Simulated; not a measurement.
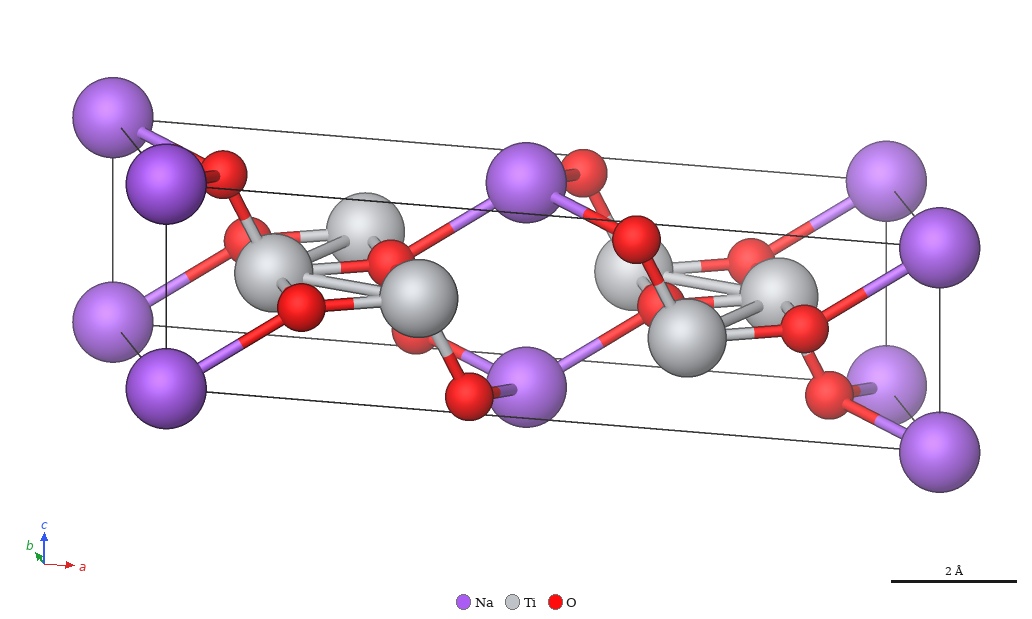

The crystal in a ball-and-stick representation, seen slightly off an axis. Atoms at the boundary of the conventional unit cell (the box) are drawn once for each face, edge or corner they touch. Cell: a = 12.80 Å, b = 4.06 Å, c = 3.40 Å, α = 90.00°, β = 98.09°, γ = 90.00°.

The structure comes from a structure listed in the Materials Project. Earlier steps of the study may have refined or changed the cell and positions. It went into a calculation with the program.

Notes on the structure:

Answer. The material is NaTi2O4. Space group C2/m (No. 12), lattice base-centred monoclinic. In the cell are 2 Na, 4 Ti, 8 O, which makes 2 formula units. Each Na atom is coordinated by six O at about 2.5 Å. The neighbours of Ti are five O and two Ti (about 1.9 to 2.0 Å to O, 2.8 Å to Ti). O takes two kinds of site: 4i with three Ti and one Na (about 1.9 to 2.0 Å to Ti, 2.5 Å to Na); 4i with two Na and two Ti in a distorted tetrahedral arrangement (about 2.5 Å to Na, 1.9 Å to Ti). Not all metal-metal contacts are counted. With all bonds counted the structure is a three-dimensional framework. Leaving out the bonds to Na, what remains is TiO2 layers parallel to (100).

The calculation used DFT PBE, scalar-relativistic, plane waves, PAW, with E_cut = 420 eV, k-points about 0.16 Å⁻¹ apart, Gaussian smearing of 0.1 eV, no spin polarisation.

Classify it as metallic or gapped, with the value.

Answer. A metal: bands cross the Fermi level.

What net charge does each kind of atom have (Bader)?

Answer. Na +0.88 e; Ti +2.03 e; O -1.25 to -1.21 e.

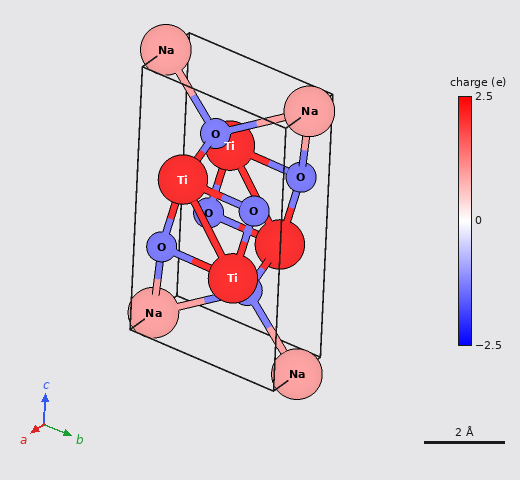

The atoms coloured by those charges. The run's cell of 7 atoms is drawn in a reduced setting, so axes and origin can differ from the first picture.

Do the forces and the stress vanish for this geometry?

Answer. Yes. All forces vanish to within 0.01 eV/Å. The pressure is 0.0 GPa, close to zero.

The PBE single point behind this (7 atoms in its input) took 87 s of wall time on 4 threads of Intel Xeon at 2.7 GHz, with a peak memory of 1.7 GiB. Launch command: `dft run input.yaml --threads 4 --pin off --max-ram 8192MiB --backend cpu --events-out ev --progress --plain --runs-dir out`. The host was shared, and the program was a development build.
